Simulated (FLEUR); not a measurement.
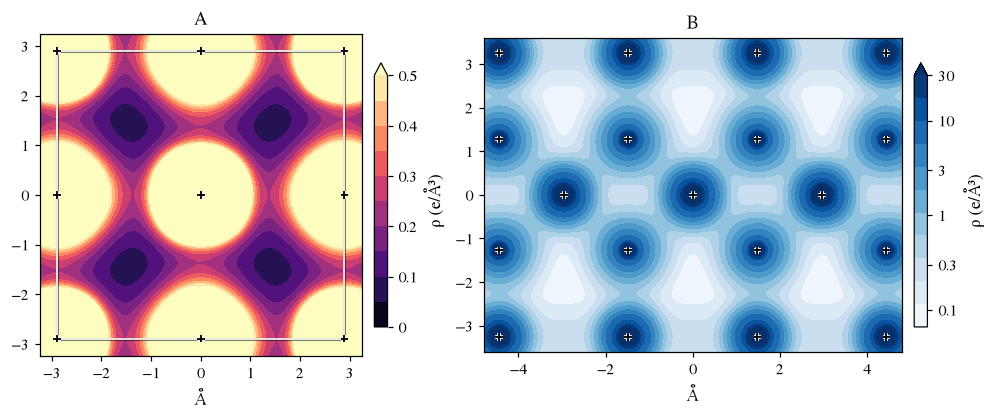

The electron density of 2 systems, each on a plane through atoms (crosses mark nuclei in the plane).

Level of theory: Kohn-Sham DFT of a periodic cell, PBE, all-electron (FLEUR MaX-R8.1 (later development tree)).

System 1: MoSe, the (010) plane of the conventional cell. Space group Fm-3m; a cell that goes back to a database of computed crystals (as listed there, or changed since), not necessarily the ambient phase; a generated structure, not necessarily the stable one.

```yaml
crystal:
  lattice:
    - [5.78576, 0.00000, 0.00000]
    - [0.00000, 5.78576, 0.00000]
    - [0.00000, 0.00000, 5.78576]
  atoms:
    - { symbol: Mo, position: [0.00000, 0.00000, 0.00000] }
    - { symbol: Mo, position: [0.50000, 0.50000, 0.00000] }
    - { symbol: Mo, position: [0.50000, 0.00000, 0.50000] }
    - { symbol: Mo, position: [0.00000, 0.50000, 0.50000] }
    - { symbol: Se, position: [0.50000, 0.00000, 0.00000] }
    - { symbol: Se, position: [0.00000, 0.50000, 0.00000] }
    - { symbol: Se, position: [0.00000, 0.00000, 0.50000] }
    - { symbol: Se, position: [0.50000, 0.50000, 0.50000] }
```

System 2: TiO$_{2}$, the (110) plane of the conventional cell. Space group P4₂/mnm; a cell that goes back to a database of computed crystals (as listed there, or changed since), not necessarily the ambient phase.

Which map belongs to which system?

Answer. Panel A is system 1, MoSe: the plane holds Mo and Se. Mo–Se (2.89 Å): ρ at the midpoint is about 0.26 e/Å³. Panel B is system 2, TiO$_{2}$: the plane holds Ti and O. Ti–O (1.95 Å): ρ at the midpoint is about 0.72 e/Å³.

Timing: of two timed runs behind this (PBE single point; inputs of 2 to 6 atoms), the shorter needed 2.7 min of wall time and the longer 2.8 min, on 1 to 4 threads or MPI ranks of AMD EPYC 7571 or Arm Neoverse V2. Launch command of the longer: `inpgen -f crystal.txt -profile fastHighL; fleur_MPI`. The hosts were shared, so the times are rough.
